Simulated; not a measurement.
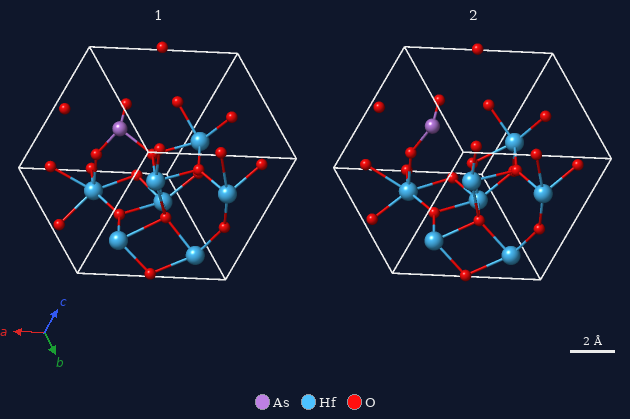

Two geometries of a defect cell of composition Hf7AsO16 (cell charge +1), drawn at one scale. One is the start of a relaxation, the other its converged end. The picture is a ball-and-stick view of the cell of the calculation (origin shifted), seen from a free direction.

All numbers below come from DFT PBE, scalar-relativistic, plane waves, PAW. Set-up: plane-wave cutoff 420 eV; k-point mesh 2 × 2 × 2; occupations gaussian; smearing width 0.02 eV; mesh shifted by (0.5, 0.5, 0.5); no spin polarisation; atoms relaxed in a fixed cell; force threshold 0.03 eV/Å; at most 40 steps.

**Which one is relaxed?**

Structure 1 is the relaxed one. The energy falls by 1.039 eV per cell of the calculation in 8 geometry steps. The largest force component goes from 0.91 to 0.0054 eV/Å. The atom that moves furthest is an O atom (0.48 Å along [3 −1 3]). By element the largest moves are O 0.48 Å, As 0.19 Å, Hf 0.16 Å. The cell stays as it was. Near-neighbour distances that change, for instance: As–O 2.494 → 1.896 Å, Hf–O 2.177 → 2.738 Å, As–O 2.313 → 1.920 Å, Hf–O 2.278 → 2.533 Å. New near contacts form: As–O (2.31 → 1.92 Å), As–O (2.49 → 1.90 Å). Bond angles that change, for instance: Hf–O–Hf 106.5° → 93.2°, Hf–O–Hf 101.0° → 89.2°, Hf–O–Hf 102.6° → 113.6°.

Limits of the set-up: the periodic images lie only 6.8 Å apart, so the values are limited by the cell's size; the cell is charged, on a uniform background, and energies carry no finite-size correction.

Cost: the PBE relaxation behind this (24 atoms in its input) needed 54 s of wall time on 8 threads of Arm Neoverse V2, with a peak memory of 1.3 GiB. Launch command: `dft run input.yaml --threads 8 --pin off --max-ram 16384MiB --backend cpu --events-out ev --progress --plain --runs-dir out`. The host was shared with other jobs. The program was a development build.
